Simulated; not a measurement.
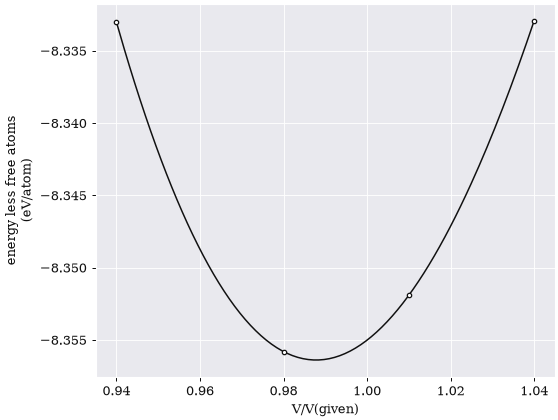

The picture above shows the energy less free atoms against V/V(given) for Si₂Mo, space group I4/mmm (No. 139).

Structure:
```cif
data_structure
_symmetry_space_group_name_H-M 'P 1'
_symmetry_Int_Tables_number 1
_cell_length_a 4.5353
_cell_length_b 4.5353
_cell_length_c 4.5353
_cell_angle_alpha 138.684
_cell_angle_beta 138.684
_cell_angle_gamma 59.857
_cell_volume 40.25
loop_
_atom_site_label
_atom_site_type_symbol
_atom_site_fract_x
_atom_site_fract_y
_atom_site_fract_z
_atom_site_occupancy
Si1 Si 0.33300 0.33300 0.00000 1
Si2 Si 0.66700 0.66700 0.00000 1
Mo1 Mo 0.00000 0.00000 0.00000 1
```

Computed with an electronic-structure code: periodic Kohn-Sham DFT of a crystal at fixed atoms, scaled to the stated factor times the given cell; pressure positive in compression, energy less spherical unpolarised free atoms. Level: PBEsol.

method all-electron LAPW; relativity scalar; k mesh 16×16×16; occupations Fermi–Dirac; smearing width 0.08 eV; basis error target 1 (meV/atom); nucleus Gaussian.

V(given) is 13.42 Å³/atom.

From this curve and the settings, what does the calculation give for the pressure at the same points?

The pressure falls from 12.2 GPa at V/V(given) 0.94 to −10.2 GPa at 1.04, and changes sign near 0.99.

| V/V(given) | pressure (GPa) |
| --- | --- |
| 0.94 | 12.2 |
| 0.98 | 1.8 |
| 1.01 | −4.7 |
| 1.04 | −10.2 |

Caveats: the atomic fractions, and in a volume scan the shape, are frozen while scaling, which makes layered, chain and framework solids too stiff.

Timing: 4 timed runs behind this (inputs of 3 atoms) needed 97 s to 1.8 min of wall time each, on one thread of Arm Neoverse V2. Launch command: `dft run input.yaml --threads 1 --pin off --max-ram 4096MiB --backend cpu --events-out ev --progress --plain --runs-dir out`. The hosts were shared, and the program was a development build.
